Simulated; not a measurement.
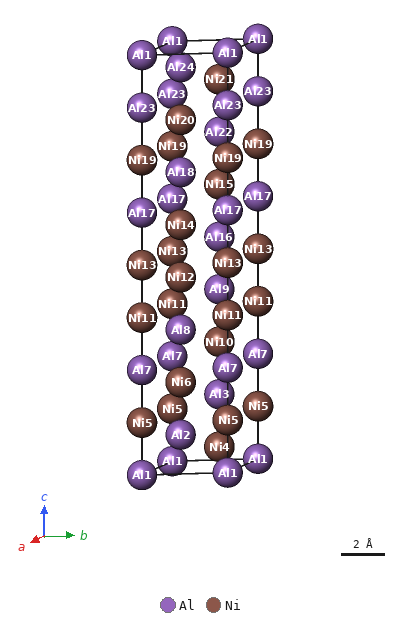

Fig. 1: The structure as given in the input (spheres-only view of the cell of the calculation, seen slightly off an axis; atoms are numbered from 1 in the order of the input).

**Run report: AlNi, geometry relaxation (part 1 of 3)**

- system: AlNi (interface cell, 24 atoms in the cell)
- method: DFT PBE, scalar-relativistic, plane waves, PAW, no spin polarisation

The structure derives from an entry of the Crystallography Open Database. It belongs to a series of runs on one base structure; here: antiphase boundary on (1 1 1), species swapped. Figures and captions count atoms from 1; the log counts them from 0 in places.

**Log**
```
Engine: dft, x86_64-unknown-linux-gnu
Pseudopotentials: kind: paw
Pseudopotential: Al, paw, valence charge 3, recommended cutoff 420 eV (normal), Al.paw
Pseudopotential: Ni, paw, valence charge 18, recommended cutoff 420 eV (normal), Ni.paw
Functional definition: PBE
  parameter kappa = 0.804
  parameter beta = 0.06672455060314922
  exchange = pbe_x(kappa = kappa, mu = beta*pi^2/3)
  correlation = pbe_c(beta = beta)
Crystal: 24 atoms, lattice volume = 290.579 Å³
Basis set: ecut = 420 eV, 5659 PW (Γ), exchange–correlation on 60×60×270 points (8 copies of the dense FFT grid, shifted against one another)
Bands: 152, of which v1, the nominal top of the filled ones, is band 126 counted from 1 (125 counted from 0)
Symmetry: 12 space group operations
Space group: P-3m1 (ITA 164), of the structure as read, at distance tolerance 6.6e-5 Å
k-points: 38 of 288
Non-local potential: Al, projectors of the file, l = 0: 2, l = 1: 2, l = 2: 1
Non-local potential: Ni, projectors of the file, l = 0: 3, l = 1: 2, l = 2: 3, l = 3: 1
PAW form: soft (Blöchl's): semilocal exchange-correlation on the pseudo side does not see the compensation charge
PAW one-centre angular grid: Al, 110 points (default); XC on 64 Gauss nodes
PAW one-centre angular grid: Ni, 590 points (default); XC on 64 Gauss nodes
Initial density: superposition of atomic densities (neutral atoms: chi_scale 0, normalization atom), corrected by the library's trained network
Initial wavefunctions: pseudopotential atomic-orbital guess
Functional: x = pbe(κ = 0.804, μ = 0.2195149727645171), c = pbe(β = 0.06672455060314922)
SCF iter   1: F=—  HF=-76540.066959 eV  |F-HF|=—  |Δ(HF+E_count)|=         —  Δρ=5.70e-3  dr2=4.23e-1  ethr=1.77e-3  ⟨swp⟩=6.5  Hψ=23364  notcnv=0  defer=170
preconditioner: auto → Kerker (q_TF=auto, 2.664 Å⁻¹)  [metal: Δε(μ)=0.012 eV  Ē_g=6.366 eV  σ=0.100 eV  W_gap=0.07  n_scr=94 (ndim 8)  ℏωp=27.2 eV  f_vac=0.000  D(μ)=9.95/eV (n_scr^D=80)]
SCF iter   2: F=—  HF=-76540.060969 eV  |F-HF|=—  |Δ(HF+E_count)|=   5.99e-3  Δρ=2.33e-3  dr2=1.50e-1  ethr=1.68e-4  ⟨swp⟩=1.1  Hψ=6667  notcnv=0  defer=186
SCF iter   3: F=—  HF=-76540.058631 eV  |F-HF|=—  |Δ(HF+E_count)|=   2.34e-3  Δρ=1.30e-3  dr2=3.50e-2  ethr=5.97e-5  ⟨swp⟩=1.0  Hψ=5086  notcnv=0  defer=186
SCF iter   4: F=—  HF=-76540.057692 eV  |F-HF|=—  |Δ(HF+E_count)|=   9.39e-4  Δρ=3.96e-4  dr2=6.88e-3  ethr=1.39e-5  ⟨swp⟩=1.2  Hψ=5107  notcnv=0  defer=186
SCF iter   5: F=—  HF=-76540.057507 eV  |F-HF|=—  |Δ(HF+E_count)|=   1.85e-4  Δρ=1.65e-4  dr2=6.76e-4  ethr=2.73e-6  ⟨swp⟩=1.4  Hψ=5181  notcnv=0  defer=186
SCF iter   6: F=—  HF=-76540.057473 eV  |F-HF|=—  |Δ(HF+E_count)|=   3.46e-5  Δρ=5.24e-5  dr2=5.23e-5  ethr=2.68e-7  ⟨swp⟩=1.8  Hψ=5403  notcnv=0  defer=186
SCF iter   7: F=—  HF=-76540.057840 eV  |F-HF|=—  |Δ(HF+E_count)|=   3.67e-4  Δρ=4.35e-5  dr2=9.59e-6  ethr=2.08e-8  ⟨swp⟩=1.3  Hψ=5189  notcnv=0  defer=186
SCF iter   8: F=—  HF=-76540.057839 eV  |F-HF|=—  |Δ(HF+E_count)|=   4.00e-7  Δρ=1.62e-5  dr2=1.07e-6  ethr=3.80e-9  ⟨swp⟩=2.0  Hψ=6162  notcnv=0  defer=186
SCF iter   9: F=—  HF=-76540.057839 eV  |F-HF|=—  |Δ(HF+E_count)|=   4.02e-8  Δρ=5.08e-6  dr2=1.86e-7  ethr=4.26e-10  ⟨swp⟩=2.2  Hψ=8069  notcnv=0  defer=186
SCF iter  10: F=-76540.057839 eV  HF=-76540.057839 eV  |F-HF|=1.03e-8  |Δ(HF+E_count)|=   1.10e-8  Δρ=1.28e-6  dr2=1.11e-8  ethr=3.97e-11  ⟨swp⟩=13.8  Hψ=40494  notcnv=0
SCF 1 converged in 10 iterations: F = -76540.057839 eV  dr2 = 1.11e-8
  greatest PAW one-centre occupation: 1.001 electrons in one spin orbital (limit 2), on the Ni atom at site 19 (counted from 0), in its partial waves of l = 1
relax step   1: F+E_penalty+E_count = -76540.05783921 eV  Δ(F+E_penalty+E_count) = +0.000e0 eV  max|allowed force component| = 1.969e0 eV/Å  Δτ_max = 0.0000 Å  P = +1.406 GPa  Ω = 290.579 Å³  fix = [a, b, alpha, beta, gamma]  reactions: a -0.091, b -0.091 GPa  (10 SCF iters, dr2 threshold 1.00e-7 eV, accepted)
Crystal: 24 atoms, lattice volume = 292.837 Å³
Basis set: ecut = 420 eV, 5707 PW (Γ), exchange–correlation on 60×60×270 points (8 copies of the dense FFT grid, shifted against one another)
Initial density: handed on by an earlier stage of this run
Initial wavefunctions: those handed on with the density
iter 1 solved again at ethr=2.17e-4 eV; its pass at ethr=3.10e-3 eV (dr2=5.47e-1 eV) is discarded
SCF iter   1: F=—  HF=-76540.518077 eV  |F-HF|=—  |Δ(HF+E_count)|=         —  Δρ=4.47e-3  dr2=4.71e-1  ethr=2.17e-4  ⟨swp⟩=2.2  Hψ=22881  notcnv=0
preconditioner: auto → Kerker (q_TF=auto, 2.661 Å⁻¹)  [metal: Δε(μ)=0.018 eV  Ē_g=6.343 eV  σ=0.100 eV  W_gap=0.10  n_scr=94 (ndim 8)  ℏωp=27.1 eV  f_vac=0.000  D(μ)=9.96/eV (n_scr^D=80)]
SCF iter   2: F=—  HF=-76540.500024 eV  |F-HF|=—  |Δ(HF+E_count)|=   1.81e-2  Δρ=2.59e-3  dr2=2.68e-1  ethr=1.87e-4  ⟨swp⟩=1.0  Hψ=5776  notcnv=0
SCF iter   3: F=—  HF=-76540.484181 eV  |F-HF|=—  |Δ(HF+E_count)|=   1.58e-2  Δρ=9.47e-4  dr2=2.02e-2  ethr=1.07e-4  ⟨swp⟩=1.3  Hψ=5790  notcnv=0
SCF iter   4: F=—  HF=-76540.483345 eV  |F-HF|=—  |Δ(HF+E_count)|=   8.36e-4  Δρ=7.00e-4  dr2=3.53e-3  ethr=8.02e-6  ⟨swp⟩=1.1  Hψ=5781  notcnv=0
SCF iter   5: F=—  HF=-76540.483148 eV  |F-HF|=—  |Δ(HF+E_count)|=   1.97e-4  Δρ=1.78e-4  dr2=4.76e-4  ethr=1.40e-6  ⟨swp⟩=1.4  Hψ=6794  notcnv=0
SCF iter   6: F=—  HF=-76540.483589 eV  |F-HF|=—  |Δ(HF+E_count)|=   4.42e-4  Δρ=1.00e-4  dr2=5.10e-5  ethr=1.89e-7  ⟨swp⟩=1.4  Hψ=6225  notcnv=0
SCF iter   7: F=—  HF=-76540.483583 eV  |F-HF|=—  |Δ(HF+E_count)|=   6.17e-6  Δρ=2.15e-5  dr2=8.41e-6  ethr=2.02e-8  ⟨swp⟩=2.2  Hψ=9248  notcnv=0
SCF iter   8: F=-76540.483582 eV  HF=-76540.483583 eV  |F-HF|=5.85e-7  |Δ(HF+E_count)|=   1.24e-7  Δρ=1.07e-5  dr2=5.82e-7  ethr=9.52e-10  ⟨swp⟩=12.3  Hψ=45994  notcnv=0
SCF 2 converged in 8 iterations: F = -76540.483582 eV  dr2 = 5.82e-7
relax step   2: F+E_penalty+E_count = -76540.48358221 eV  Δ(F+E_penalty+E_count) = -4.257e-1 eV  max|allowed force component| = 9.991e-1 eV/Å  Δτ_max = 0.0826 Å  P = +0.033 GPa  Ω = 292.837 Å³  energy of the carried Pulay correction = -8.909e-4 eV  fix = [a, b, alpha, beta, gamma]  reactions: a -0.682, b -0.682 GPa  (8 SCF iters, dr2 threshold 2.40e-6 eV, accepted)
Crystal: 24 atoms, lattice volume = 298.034 Å³
Basis set: ecut = 420 eV, 5781 PW (Γ), exchange–correlation on 60×60×270 points (8 copies of the dense FFT grid, shifted against one another)
iter 1 solved again at ethr=1.26e-3 eV; its pass at ethr=3.10e-3 eV (dr2=3.18e0 eV) is discarded
SCF iter   1: F=—  HF=-76540.661206 eV  |F-HF|=—  |Δ(HF+E_count)|=         —  Δρ=9.99e-3  dr2=3.15e0  ethr=1.26e-3  ⟨swp⟩=2.7  Hψ=24888  notcnv=0
preconditioner: auto → Kerker (q_TF=auto, 2.653 Å⁻¹)  [metal: Δε(μ)=0.003 eV  Ē_g=6.291 eV  σ=0.100 eV  W_gap=0.02  n_scr=94 (ndim 8)  ℏωp=26.9 eV  f_vac=0.000  D(μ)=9.49/eV (n_scr^D=80)]
SCF iter   2: F=—  HF=-76540.599131 eV  |F-HF|=—  |Δ(HF+E_count)|=   6.21e-2  Δρ=5.33e-3  dr2=1.68e0  ethr=1.25e-3  ⟨swp⟩=1.0  Hψ=5776  notcnv=0
SCF iter   3: F=—  HF=-76540.542812 eV  |F-HF|=—  |Δ(HF+E_count)|=   5.63e-2  Δρ=2.61e-3  dr2=1.40e-1  ethr=6.66e-4  ⟨swp⟩=2.4  Hψ=6704  notcnv=0
SCF iter   4: F=—  HF=-76540.538172 eV  |F-HF|=—  |Δ(HF+E_count)|=   4.64e-3  Δρ=1.23e-3  dr2=1.01e-2  ethr=5.57e-5  ⟨swp⟩=1.0  Hψ=5937  notcnv=0  defer=1
SCF iter   5: F=—  HF=-76540.537407 eV  |F-HF|=—  |Δ(HF+E_count)|=   7.65e-4  Δρ=3.12e-4  dr2=6.30e-4  ethr=3.99e-6  ⟨swp⟩=1.8  Hψ=8330  notcnv=0  defer=2
SCF iter   6: F=—  HF=-76540.537736 eV  |F-HF|=—  |Δ(HF+E_count)|=   3.29e-4  Δρ=1.94e-4  dr2=3.06e-4  ethr=2.50e-7  ⟨swp⟩=2.2  Hψ=9212  notcnv=0  defer=2
SCF iter   7: F=—  HF=-76540.537724 eV  |F-HF|=—  |Δ(HF+E_count)|=   1.16e-5  Δρ=5.78e-5  dr2=9.53e-6  ethr=1.21e-7  ⟨swp⟩=1.3  Hψ=5603  notcnv=0  defer=2
SCF iter   8: F=-76540.537721 eV  HF=-76540.537723 eV  |F-HF|=2.02e-6  |Δ(HF+E_count)|=   1.17e-6  Δρ=1.41e-5  dr2=2.00e-6  ethr=9.52e-10  ⟨swp⟩=14.4  Hψ=55804  notcnv=0
SCF 3 converged in 8 iterations: F = -76540.537721 eV  dr2 = 2.00e-6
relax step   3: F+E_penalty+E_count = -76540.53772098 eV  Δ(F+E_penalty+E_count) = -5.414e-2 eV  max|allowed force component| = 5.131e-1 eV/Å  Δτ_max = 0.1677 Å  P = -1.821 GPa  Ω = 298.034 Å³  energy of the carried Pulay correction = -2.916e-3 eV  fix = [a, b, alpha, beta, gamma]  reactions: a -1.712, b -1.712 GPa  (8 SCF iters, dr2 threshold 2.40e-6 eV, accepted)
Crystal: 24 atoms, lattice volume = 294.400 Å³
Basis set: ecut = 420 eV, 5719 PW (Γ), exchange–correlation on 60×60×270 points (8 copies of the dense FFT grid, shifted against one another)
iter 1 solved again at ethr=4.06e-4 eV; its pass at ethr=3.10e-3 eV (dr2=1.02e0 eV) is discarded
SCF iter   1: F=—  HF=-76540.671238 eV  |F-HF|=—  |Δ(HF+E_count)|=         —  Δρ=5.74e-3  dr2=1.05e0  ethr=4.06e-4  ⟨swp⟩=2.6  Hψ=25072  notcnv=0
preconditioner: auto → Kerker (q_TF=auto, 2.658 Å⁻¹)  [metal: Δε(μ)=0.020 eV  Ē_g=6.309 eV  σ=0.100 eV  W_gap=0.11  n_scr=94 (ndim 8)  ℏωp=27.0 eV  f_vac=0.000  D(μ)=9.31/eV (n_scr^D=80)]
SCF iter   2: F=—  HF=-76540.653407 eV  |F-HF|=—  |Δ(HF+E_count)|=   1.78e-2  Δρ=3.07e-3  dr2=5.68e-1  ethr=4.06e-4  ⟨swp⟩=1.0  Hψ=5776  notcnv=0
SCF iter   3: F=—  HF=-76540.636032 eV  |F-HF|=—  |Δ(HF+E_count)|=   1.74e-2  Δρ=1.35e-3  dr2=5.01e-2  ethr=2.25e-4  ⟨swp⟩=1.2  Hψ=5784  notcnv=0
SCF iter   4: F=—  HF=-76540.634632 eV  |F-HF|=—  |Δ(HF+E_count)|=   1.40e-3  Δρ=7.82e-4  dr2=2.07e-3  ethr=1.99e-5  ⟨swp⟩=1.1  Hψ=5801  notcnv=0
SCF iter   5: F=—  HF=-76540.634790 eV  |F-HF|=—  |Δ(HF+E_count)|=   1.59e-4  Δρ=2.02e-4  dr2=3.63e-4  ethr=8.23e-7  ⟨swp⟩=2.0  Hψ=7504  notcnv=0
SCF iter   6: F=—  HF=-76540.634773 eV  |F-HF|=—  |Δ(HF+E_count)|=   1.79e-5  Δρ=9.43e-5  dr2=8.23e-5  ethr=1.44e-7  ⟨swp⟩=1.7  Hψ=8048  notcnv=0
SCF iter   7: F=—  HF=-76540.634770 eV  |F-HF|=—  |Δ(HF+E_count)|=   3.06e-6  Δρ=6.05e-5  dr2=9.46e-6  ethr=3.27e-8  ⟨swp⟩=1.2  Hψ=5999  notcnv=0
SCF iter   8: F=-76540.634768 eV  HF=-76540.634768 eV  |F-HF|=8.79e-7  |Δ(HF+E_count)|=   1.07e-6  Δρ=9.41e-6  dr2=8.72e-7  ethr=9.52e-10  ⟨swp⟩=13.2  Hψ=53606  notcnv=0
SCF 4 converged in 8 iterations: F = -76540.634768 eV  dr2 = 8.72e-7
relax step   4: F+E_penalty+E_count = -76540.63476757 eV  Δ(F+E_penalty+E_count) = -9.705e-2 eV  max|allowed force component| = 6.689e-2 eV/Å  Δτ_max = 0.1103 Å  P = -0.520 GPa  Ω = 294.400 Å³  energy of the carried Pulay correction = -1.504e-3 eV  fix = [a, b, alpha, beta, gamma]  reactions: a -1.018, b -1.018 GPa  (8 SCF iters, dr2 threshold 2.40e-6 eV, accepted)
Crystal: 24 atoms, lattice volume = 294.849 Å³
Basis set: ecut = 420 eV, 5743 PW (Γ), exchange–correlation on 60×60×270 points (8 copies of the dense FFT grid, shifted against one another)
iter 1 solved again at ethr=3.64e-6 eV; its pass at ethr=3.10e-3 eV (dr2=9.18e-3 eV) is discarded
SCF iter   1: F=—  HF=-76540.636878 eV  |F-HF|=—  |Δ(HF+E_count)|=         —  Δρ=6.43e-4  dr2=8.99e-3  ethr=3.64e-6  ⟨swp⟩=2.2  Hψ=22160  notcnv=0
preconditioner: auto → Kerker (q_TF=auto, 2.658 Å⁻¹)  [metal: Δε(μ)=0.018 eV  Ē_g=6.314 eV  σ=0.100 eV  W_gap=0.10  n_scr=94 (ndim 8)  ℏωp=27.0 eV  f_vac=0.000  D(μ)=9.65/eV (n_scr^D=80)]
SCF iter   2: F=—  HF=-76540.636623 eV  |F-HF|=—  |Δ(HF+E_count)|=   2.55e-4  Δρ=3.46e-4  dr2=4.40e-3  ethr=3.57e-6  ⟨swp⟩=1.0  Hψ=5776  notcnv=0
SCF iter   3: F=—  HF=-76540.636396 eV  |F-HF|=—  |Δ(HF+E_count)|=   2.27e-4  Δρ=1.38e-4  dr2=4.50e-4  ethr=1.74e-6  ⟨swp⟩=1.1  Hψ=5778  notcnv=0
SCF iter   4: F=—  HF=-76540.636738 eV  |F-HF|=—  |Δ(HF+E_count)|=   3.42e-4  Δρ=7.26e-5  dr2=2.78e-5  ethr=1.79e-7  ⟨swp⟩=1.1  Hψ=5779  notcnv=0
SCF iter   5: F=—  HF=-76540.636736 eV  |F-HF|=—  |Δ(HF+E_count)|=   2.77e-6  Δρ=2.88e-5  dr2=6.44e-6  ethr=1.10e-8  ⟨swp⟩=2.1  Hψ=7796  notcnv=0
SCF iter   6: F=—  HF=-76540.636735 eV  |F-HF|=—  |Δ(HF+E_count)|=   3.66e-7  Δρ=1.32e-5  dr2=1.75e-6  ethr=2.55e-9  ⟨swp⟩=1.1  Hψ=6022  notcnv=0
SCF iter   7: F=-76540.636735 eV  HF=-76540.636735 eV  |F-HF|=7.23e-8  |Δ(HF+E_count)|=   6.09e-8  Δρ=5.56e-6  dr2=5.95e-8  ethr=2.26e-10  ⟨swp⟩=11.2  Hψ=41228  notcnv=0
SCF 5 converged in 7 iterations: F = -76540.636735 eV  dr2 = 5.95e-8
relax step   5: F+E_penalty+E_count = -76540.63673505 eV  Δ(F+E_penalty+E_count) = -1.967e-3 eV  max|allowed force component| = 5.489e-3 eV/Å  Δτ_max = 0.0098 Å  P = -0.747 GPa  Ω = 294.849 Å³  energy of the carried Pulay correction = -1.679e-3 eV  fix = [a, b, alpha, beta, gamma]  reactions: a -1.125, b -1.125 GPa  (7 SCF iters, dr2 threshold 5.70e-7 eV, accepted)
Basis set: ecut = 420 eV, 5743 PW (Γ), exchange–correlation on 60×60×288 points (8 copies of the dense FFT grid, shifted against one another)
Initial wavefunctions: pseudopotential atomic-orbital guess (no wavefunctions were taken with the density)
iter 1 solved again at ethr=1.61e-6 eV; its pass at ethr=3.10e-3 eV (dr2=4.05e-3 eV) is discarded
SCF iter   1: F=—  HF=-76540.637100 eV  |F-HF|=—  |Δ(HF+E_count)|=         —  Δρ=4.11e-4  dr2=1.05e-5  ethr=1.61e-6  ⟨swp⟩=3.1  Hψ=35770  notcnv=0
eigensolver tolerance schedule: the retry pair's looser diagonalisation over-reported the residual by 386.23 of it (diagonalisation noise at 0.25 of the residual, at the tolerance the schedule requests for it); recorded, not acted on — ethr = c·dr2/N_el stays at c = 1.0e-1
preconditioner: auto → Kerker (q_TF=auto, 2.658 Å⁻¹)  [metal: Δε(μ)=0.025 eV  Ē_g=6.313 eV  σ=0.100 eV  W_gap=0.14  n_scr=94 (ndim 8)  ℏωp=27.0 eV  f_vac=0.000  D(μ)=9.63/eV (n_scr^D=80)]
SCF iter   2: F=—  HF=-76540.638361 eV  |F-HF|=—  |Δ(HF+E_count)|=   1.26e-3  Δρ=2.09e-4  dr2=2.81e-6  ethr=4.15e-9  ⟨swp⟩=2.0  Hψ=9160  notcnv=0
SCF iter   3: F=—  HF=-76540.638612 eV  |F-HF|=—  |Δ(HF+E_count)|=   2.51e-4  Δρ=5.97e-6  dr2=3.51e-8  ethr=1.12e-9  ⟨swp⟩=1.0  Hψ=5776  notcnv=0
SCF iter   4: F=—  HF=-76540.638612 eV  |F-HF|=—  |Δ(HF+E_count)|=   7.80e-8  Δρ=6.43e-7  dr2=3.76e-9  ethr=1.39e-11  ⟨swp⟩=2.0  Hψ=9303  notcnv=0
SCF iter   5: F=—  HF=-76540.638612 eV  |F-HF|=—  |Δ(HF+E_count)|=  2.91e-10  Δρ=4.03e-7  dr2=1.25e-9  ethr=1.49e-12  ⟨swp⟩=1.5  Hψ=6221  notcnv=0
SCF iter   6: F=-76540.638612 eV  HF=-76540.638612 eV  |F-HF|=1.16e-10  |Δ(HF+E_count)|=  2.91e-11  Δρ=9.09e-8  dr2=1.07e-10  ethr=1.00e-12  ⟨swp⟩=7.4  Hψ=28028  notcnv=0
SCF 6 converged in 6 iterations: F = -76540.638612 eV  dr2 = 1.07e-10
relax step   6: F+E_penalty+E_count = -76540.63861190 eV  Δ(F+E_penalty+E_count) = -1.877e-3 eV  max|allowed force component| = 5.436e-3 eV/Å  Δτ_max = 0.0000 Å  P = -0.741 GPa  Ω = 294.849 Å³  fix = [a, b, alpha, beta, gamma]  reactions: a -1.123, b -1.123 GPa  stress off target by 2.22e-2 GPa on what of the cell is left free  SCF on the basis re-selected at this cell (its energy is not comparable with the rows above)  (6 SCF iters)
```

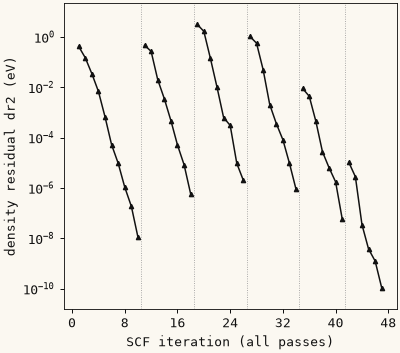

Fig. 2: Convergence of the self-consistent field: density residual dr2 against the SCF iteration. The dotted lines part the SCF passes of the relaxation: geometry steps, rejected trials and re-solves on a re-selected basis. The 6 passes take 6 to 10 iterations each, 47 in all.

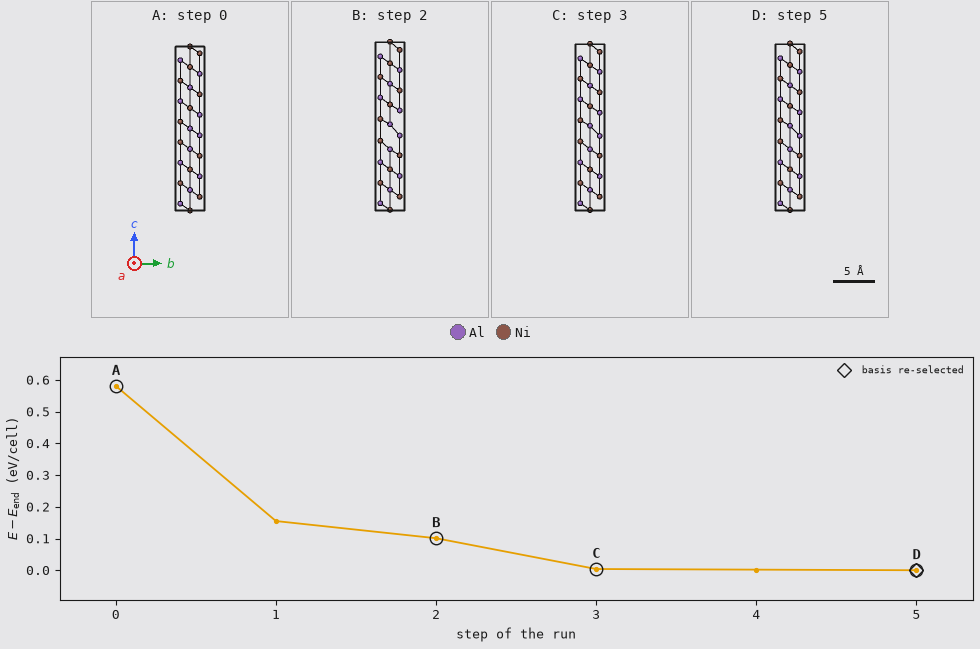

Fig. 3: Frames of the relaxation (ball-and-stick view of the cell of the calculation (origin shifted), along the a axis) above the curves, on which the letters mark them (the first geometry is step 0 here and step 1 in the log).

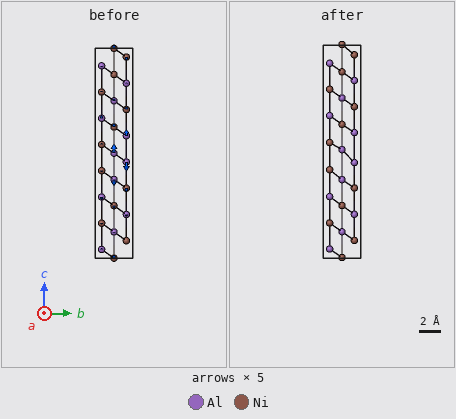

Fig. 4: Before (left) and after (right) the relaxation, at one scale (ball-and-stick view of the cell of the calculation (origin shifted), along the a axis). The blue arrows give the displacements (without the part carried along by the change of the cell), magnified 5 times. The energy falls by 0.579 eV per cell of the calculation in 4 geometry steps. The largest force component goes from 2 to 0.0054 eV/Å. Pressure: 1.41 GPa at the start and −0.74 GPa at the end. The largest moves relative to the cell, 0.19 Å, are those of Al1 and Al24. Largest moves by element: Al 0.19 Å, Ni 0.07 Å. The volume changes by +1.5 %, with a = b stay at 4.091 Å, c 20.044 → 20.338 Å (+1.5 %). Distances before and after: Al1–Al23 2.505 → 2.865 Å, Al1–Al24 2.505 → 2.664 Å, Ni11–Ni13 2.505 → 2.612 Å, Ni4–Ni21 2.505 → 2.600 Å. A last SCF at the same geometry on a re-selected plane-wave basis shifts the energy by −1.9 meV per cell of the calculation. (Atoms are counted from 1 in the order of the input.)

Cost: a run of the PBE cell relaxation behind this (24 atoms in its input) took 2.7 min on 4 threads of Intel Xeon Platinum 8375C (Ice Lake), with a peak memory of 2.1 GiB. Command: `dft run input.yaml --threads 4 --pin off --max-ram 12288MiB --backend cpu --events-out ev --progress --plain --runs-dir out`. The host was shared, so the time is rough. The program was a development build.
